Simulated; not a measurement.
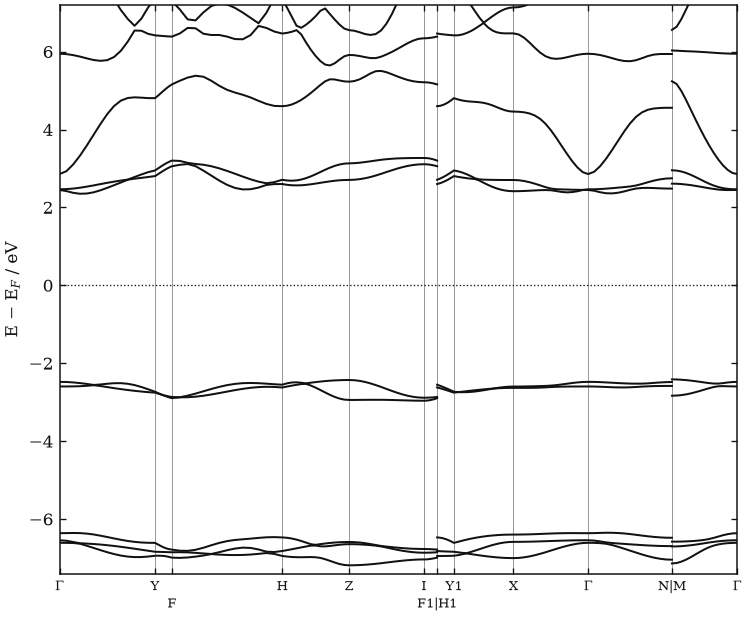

Band structure. Energies are counted from the Fermi level.

Which of these calculations gave it?
A. CdI2-type SnS2, space group P-3m1, 3 atoms in the cell (a = 3.639 Å, c = 5.868 Å (hexagonal axes)); r2SCAN50
B. CO2, space group R-3c (No. 167), 24 atoms in the primitive cell, relaxed with r2SCAN+rVV10 (a = 9.672 Å, c = 11.959 Å (hexagonal axes)); PBE
C. CSO, space group Cm (No. 8), 3 atoms in the primitive cell (a = 4.46 Å, b = 4.46 Å, c = 4.24 Å, α = 97.34°, β = 97.34°, γ = 108.73°); LDA

Answer. C. The bands leave a gap. The gap along this path is 4.77 eV and indirect, from the valence-band top at M to the conduction-band bottom between Γ and Y; the smallest direct gap is 4.86 eV, between Γ and N. At X the lowest conduction band lies only 0.06 eV higher. At Z the top valence band lies only 0.02 eV lower. The top valence level at M is a single band, not degenerate (spin aside). The top valence band spans 0.5 eV and the lowest conduction band 0.8 eV.

Method: LDA, built-in PAW, no spin polarisation, no spin-orbit coupling, 7×7×7 k mesh, 420 eV cutoff.

The PAW data sets were made with another functional. LDA, GGA and most meta-GGA functionals understate gaps. The cell comes from a database of computed structures, and whether it is the stable form of this composition wasn't checked. In reduced coordinates of the cell that was run, Y is (0.378, 0.378, −0.546), F is (0.436, 0.436, −0.477), H is (0.321, 0.321, 0.385), Z is (0, 0, 0.5), I is (0.5, −0.5, 0.5), F1 is (0.564, −0.436, 0.477), H1 is (0.679, −0.321, −0.385), Y1 is (0.622, −0.378, −0.454), X is (0.5, −0.5, 0), N is (0.5, 0, −0.5) and M is (0.5, 0, 0).

Wall time of the runs: PBE band structure (24 atoms), 3.5 s on one NVIDIA H100 GPU, with 4 threads of AMD EPYC 7R13 (Zen 3); LDA band structure (3 atoms), 15 s on one thread of Intel Xeon at 2.3 GHz; r2SCAN50 band structure (3 atoms), 9.1 min on 2 threads of Intel Xeon at 2.5 GHz (Skylake/Cascade Lake). Each time covers all that its run computed. The hosts were shared, so the times are rough. The program was a development build.
